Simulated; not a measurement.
```
CELL_PARAMETERS angstrom
4.66206 0.00000 0.00000
0.00000 4.66206 0.00000
0.00000 0.00000 4.66206
ATOMIC_POSITIONS crystal
Sb 0.00000 0.00000 0.00000
Sb 0.50000 0.50000 0.00000
Sb 0.50000 0.00000 0.50000
Sb 0.00000 0.50000 0.50000
```

Space group Fm-3m; a cell that goes back to a database of computed crystals (as listed there, or changed since), not necessarily the ambient phase.

Computed with an electronic-structure code, Kohn-Sham DFT of a periodic cell, PBEsol with D4, built-in PAW.

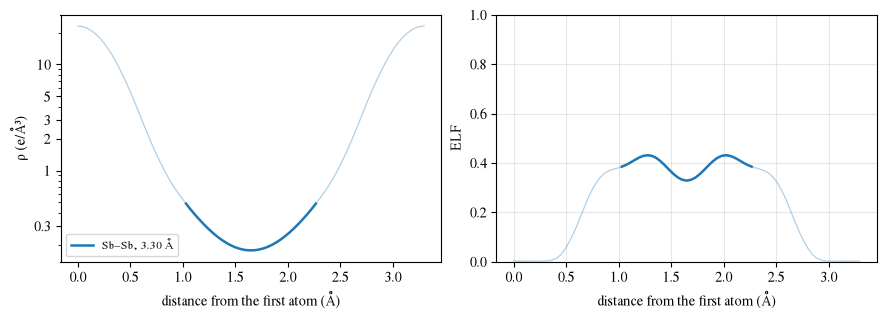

Sb. Valence pseudo-density and electron localisation function along straight lines between neighbouring atoms. Thin, pale parts lie inside the atomic spheres.

Core electrons are frozen (PAW), and the valence fields are smoothed inside the atomic spheres.

What can be read from the curves?

Sb–Sb (3.30 Å): ρ at the midpoint is about 0.18 e/Å³; the ELF is about 0.35 at the midpoint.

The PBEsol+D4 cell relaxation behind this took 3.4 s of wall time on 2 threads of Intel Xeon Platinum 8259CL (Skylake/Cascade Lake), with a peak memory of 0.37 GiB. The host was shared, and the program was a development build.
